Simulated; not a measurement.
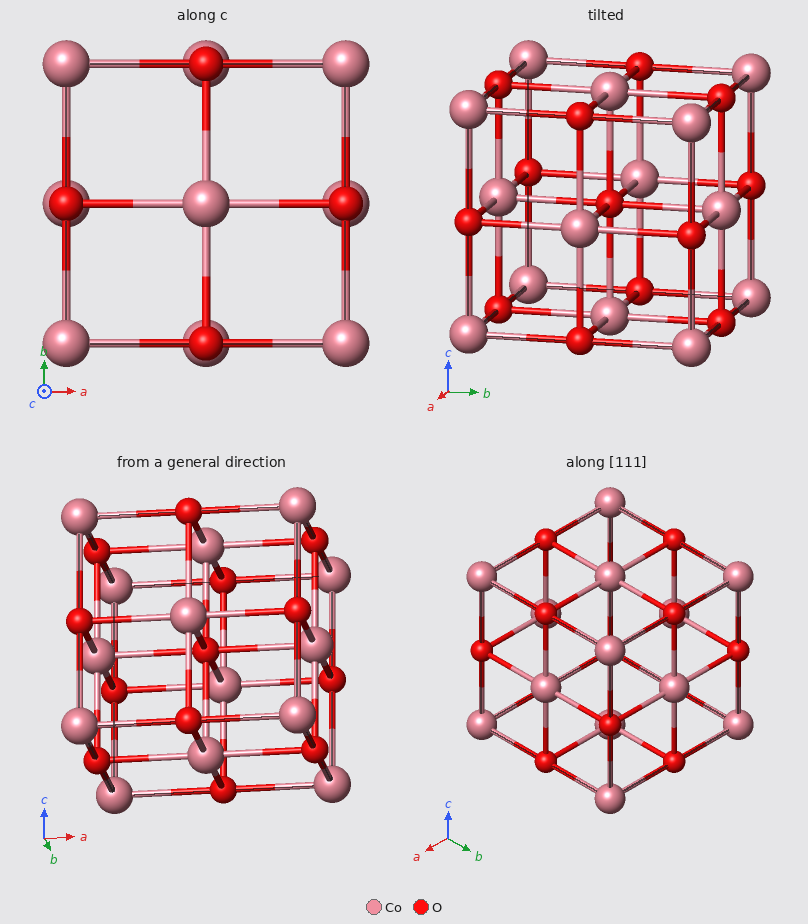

Crystal structure, ball-and-stick style, seen along the c axis, slightly off an axis, from a general direction and along [111]. The wireframe shows the conventional unit cell.

Connected in the drawing: Co–O up to 2.50 Å (cut-off distances).

### Which compound is drawn?

CoO. The cell holds 4 Co, 4 O, counting shared atoms by their share.

### What lattice type does the structure have?

Face-centred cubic.

### Which of the 230 space groups is it?

Fm-3m (No. 225), with Co on 4a and O on 4b.

### Which atoms are bonded to O?

Each O has six Co in an octahedral arrangement.

### Describe the bonded network.

The bonds build a three-dimensional framework.

It goes back to a structure as deposited in the Crystallography Open Database. Earlier steps of the study, as a rule a relaxation of our own, may have changed the cell and positions, so they can lie some per cent off the listed ones. The program was used for an electronic-structure calculation on it.

Run time: a run of the PBE single point behind this (2 atoms in its input) took 1.8 s of wall time on one thread of Arm Neoverse V2. Command: `dft run input.yaml --threads 1 --pin off --max-ram 2560MiB --backend cpu --events-out ev --progress --plain --runs-dir out`. The host was shared, so the time is rough. The program was a development build.
